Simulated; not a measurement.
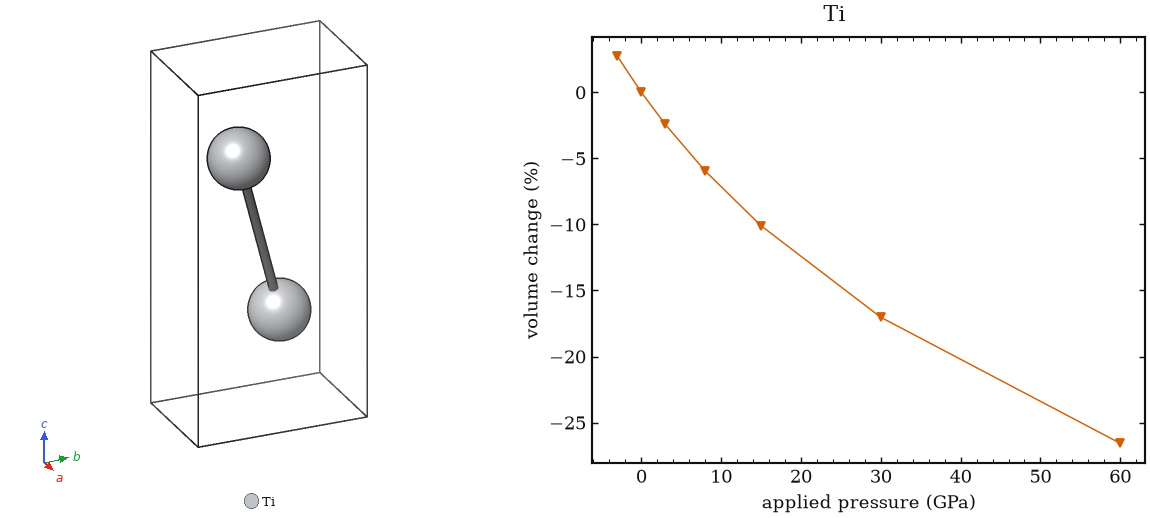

The figure shows the volume change against applied pressure for Ti, space group P6_3/mmc (No. 194). The conventional cell is drawn beside the plot.

Starting cell:
```cif
data_structure
_symmetry_space_group_name_H-M 'P 1'
_symmetry_Int_Tables_number 1
_cell_length_a 2.9358
_cell_length_b 2.9358
_cell_length_c 4.6362
_cell_angle_alpha 90.000
_cell_angle_beta 90.000
_cell_angle_gamma 120.000
_cell_volume 34.61
loop_
_atom_site_label
_atom_site_type_symbol
_atom_site_fract_x
_atom_site_fract_y
_atom_site_fract_z
_atom_site_occupancy
Ti1 Ti 0.33333 0.66667 0.25000 1
Ti2 Ti 0.66667 0.33333 0.75000 1
```

How it was computed, with an electronic-structure code: volume, enthalpy and cell of a crystal along a series of hydrostatic pressures at zero temperature, keeping its symmetry; changes are against the given cell; the k mesh follows the cell and the gap; plane waves with PAW datasets, Γ-centred k mesh; energies extrapolated to zero smearing. Level: r2SCAN, no spin polarisation.

wave cutoff 500 eV; occupations Gaussian; k mesh at zero pressure 18×18×10; smearing width at zero pressure 0.1 eV.

From this curve and the settings, what does the calculation give for the change of a, change of c and enthalpy change at the same points?

The change of a falls from 0.88 % at applied pressure −3 GPa to −9.93 % at 60 GPa. The change of c falls from 0.93 % at applied pressure −3 GPa to −9.48 % at 60 GPa. The enthalpy change rises from −0.33 eV/atom at applied pressure −3 GPa to 5.45 eV/atom at 60 GPa.

| applied pressure (GPa) | change of a (%) | change of c (%) | enthalpy change (eV/atom) |
| --- | --- | --- | --- |
| −3 | 0.88 | 0.93 | −0.33 |
| 0 | 0.00 | 0.00 | 0.00 |
| 3 | −0.80 | −0.84 | 0.32 |
| 8 | −2.01 | −2.06 | 0.84 |
| 15 | −3.49 | −3.48 | 1.53 |
| 30 | −6.06 | −5.98 | 2.93 |
| 60 | −9.93 | −9.48 | 5.45 |

Run times: 7 timed runs behind this (inputs of 2 atoms) took 23 to 76 s of wall time each (median 48 s), on 1 to 2 threads of Intel Xeon 6975P-C (Granite Rapids) or Intel Xeon at 2.7 GHz. Of these: r2SCAN cell relaxation, 23 s on 2 threads. Launch command of the longest: `dft run input.yaml --threads 1 --pin off --max-ram 2560MiB --backend cpu --events-out ev --progress --plain --runs-dir out`. The hosts were shared, so the times are rough. The program was a development build.
